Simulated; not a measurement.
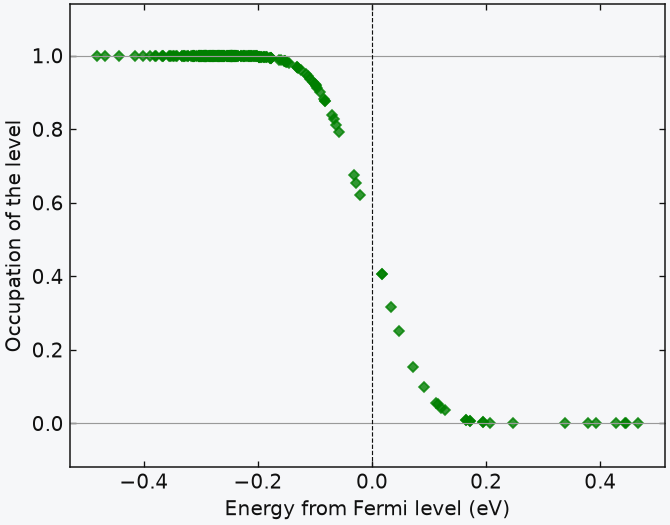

Occupations of the one-electron levels of the k mesh against their energy, from a run on EuAl₂Ge₂, space group P-3m1 (No. 164), 5 atoms in the cell, with the program.

Question: Which smearing scheme was used (Fermi-Dirac, Gaussian, Methfessel-Paxton or cold), and about what width?

Answer: Gaussian smearing with a width of 0.1 eV. The occupations stay between 0 and 1 and die off fast, as an error function; the slope at the Fermi level is 1/(√π × width).

The run behind this (5 atoms in its input) needed 43 s of wall time on one thread of Arm Neoverse V1. The host was shared with other jobs. The program was a development build.
